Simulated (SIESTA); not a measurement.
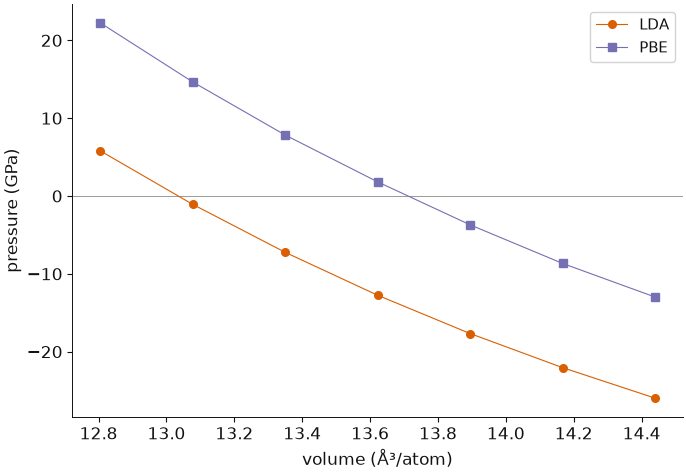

Plotted: pressure against volume, with one curve for each functional, for Ta₂N (space group P-3m1).

Computed with SIESTA 5.4.2: DFT in numerical atomic orbitals with pseudopotentials, no spin polarisation; energies at scaled volumes of the given cell, shape and fractions fixed, counted from the fit's minimum, third-order Birch-Murnaghan fit. All runs: no spin polarisation.

k mesh 10×10×6; occupations Fermi–Dirac; smearing width 0.05 eV; potentials PseudoDojo 0.4 standard, converted to PSML, two zetas on semicore shells.

> Order the curves by fitted equilibrium volume, smallest first.

LDA 13.032, PBE 13.707 Å³/atom.

> Order the curves by fitted bulk modulus, smallest first.

PBE 281.2, LDA 317.3 GPa.

Keep in mind: mulliken charges mean little with such far-reaching orbitals; short basis over semicore shells; the atomic fractions, and in a volume scan the shape, are frozen while scaling, which makes layered, chain and framework solids too stiff.

The computed values:

LDA:
```csv
volume (Å³/atom),pressure (GPa)
12.80,5.81
13.08,-1.07
13.35,-7.23
13.62,-12.75
13.89,-17.67
14.17,-22.05
14.44,-25.97
```

PBE:
```csv
volume (Å³/atom),pressure (GPa)
12.80,22.25
13.08,14.66
13.35,7.84
13.62,1.82
13.89,-3.70
14.17,-8.66
14.44,-12.98
```

Wall time of the runs with 3 atoms in the input, where recorded: PBE single point (7 runs), 64 to 78 s each; LDA single point (6 runs), 74 to 91 s each; PBE equation of state, 8.2 min; LDA equation of state, 10 min. They ran on one thread of Arm Neoverse V2 or Intel Xeon 6975P-C (Granite Rapids). Each time covers all that its run computed. The hosts were shared with other jobs, which can slow a run.
